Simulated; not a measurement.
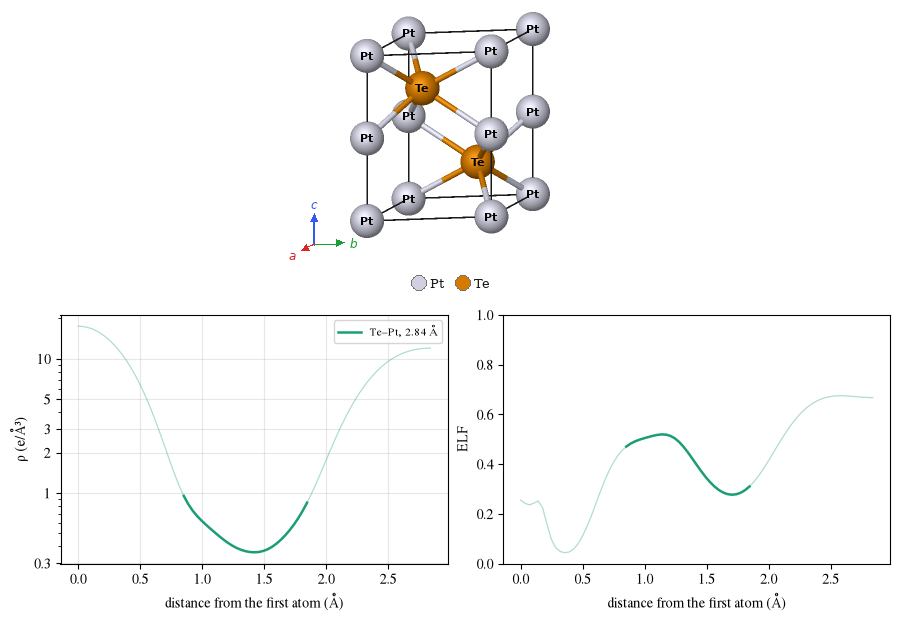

Figure. TePt. Valence electron density and ELF along straight lines between neighbouring atoms. Thin, pale parts lie inside the atomic spheres. The structure is drawn too.

Space group P6₃/mmc; a structure from a database of computed crystals, not necessarily the ambient phase; computed pressure about −7 GPa in this cell.

The calculation used Kohn-Sham DFT of a periodic cell, LDA, built-in PAW.

The density is the valence pseudo-density of a PAW calculation; it isn't the true density close to the nuclei.

```
Pt Te
1.0
     4.26288    0.00000    0.00000
    -2.13144    3.69176    0.00000
     0.00000    0.00000    5.66177
Pt Te
2 2
Direct
  0.00000 0.00000 0.00000
  0.00000 0.00000 0.50000
  0.33333 0.66667 0.25000
  0.66667 0.33333 0.75000
```

What can be read from the curves?

Answer. Te–Pt (2.84 Å): ρ at the midpoint is about 0.36 e/Å³; the ELF is about 0.40 at the midpoint and 0.30 at its lowest between the atoms (no localised pair shows between them).

Run time: the LDA single point behind this (4 atoms in its input) needed 3.4 s of wall time on 2 threads of Arm Neoverse V1, with a peak memory of 0.39 GiB. The host was shared, and the program was a development build.
